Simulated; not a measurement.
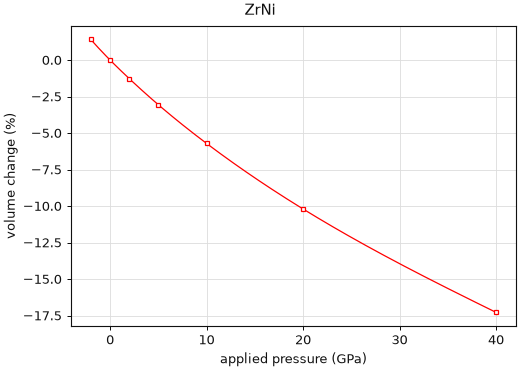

Caption: Volume change against applied pressure for ZrNi, space group Cmcm (No. 63).

The volume change falls from 1.41 % at applied pressure −2 GPa to −17.28 % at 40 GPa. The solid is metallic at every point.

Computed with an electronic-structure code: volume, enthalpy and cell of a crystal along a series of hydrostatic pressures at zero temperature, keeping its symmetry; changes are against the given cell; the k mesh follows the cell and the gap; plane waves with PAW datasets, Γ-centred k mesh. Level: PBEsol, no spin polarisation.

| setting | value |
| --- | --- |
| wave cutoff | 420 eV |
| occupations | Gaussian |
| k mesh at zero pressure | 14×14×10 |
| smearing width at zero pressure | 0.1 eV |

Cell as given: a = 5.200 Å, b = 5.200 Å, c = 4.021 Å, α = 90.00°, β = 90.00°, γ = 143.53°; 4 atoms.

Limits of the calculation: no spin polarisation, a magnetic state may lie lower.

Run times: 6 of the runs behind this (inputs of 4 atoms) needed 3.3 to 4.8 min of wall time each (median 3.6 min), on one thread of Arm Neoverse V2. The hosts were shared with other jobs. The program was a development build.
